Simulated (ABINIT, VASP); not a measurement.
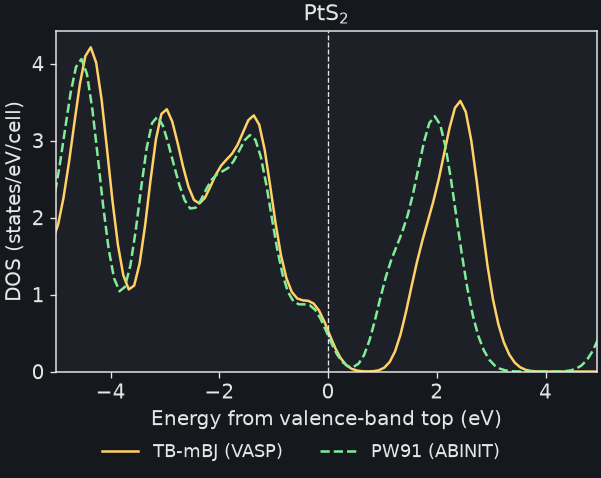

Total densities of states of CdI2-type PtS$_{2}$, space group P-3m1, 3 atoms in the cell (a = 3.543 Å, c = 5.039 Å (hexagonal axes)), by two methods on the same cell. The DOS curves are built from the levels of the k mesh with Gaussians 0.55 eV wide, which also blur the band edges; ripples of that width can come from the mesh. Each is counted from its own valence-band top.

What changes from one method to the other?

Answer. TB-mBJ (VASP) gives a gap of 1.48 eV and PW91 (ABINIT) gives a gap of 0.94 eV. No single filled peak stands out in both curves.

Settings. TB-mBJ (VASP): VASP PAW PBE potentials, release 64 (Pt, S), no spin polarisation, no spin-orbit coupling, 9×9×5 k mesh, 520 eV cutoff, Fermi-Dirac smearing of 0.05 eV (VASP 6.6.1). PW91 (ABINIT): JTH PAW PBE v2.0, no spin polarisation, no spin-orbit coupling, 9×9×5 k mesh, 544 eV cutoff, Fermi-Dirac smearing of 0.05 eV (ABINIT 10.8.3 (patched build)).

Gaps are the smallest over all k points computed. The two runs differ in program as well. The PAW data sets were made with another functional. Spin-orbit coupling is left out, which matters for Pt. LDA, GGA and most meta-GGA functionals understate gaps. TB-mBJ (VASP): this is a model potential built to give gaps, with no total energy.

Wall times: PW91 band structure in ABINIT, 3.2 min on one thread of Intel Xeon at 2.7 GHz. Each time covers all that its run computed. The hosts were shared with other jobs.
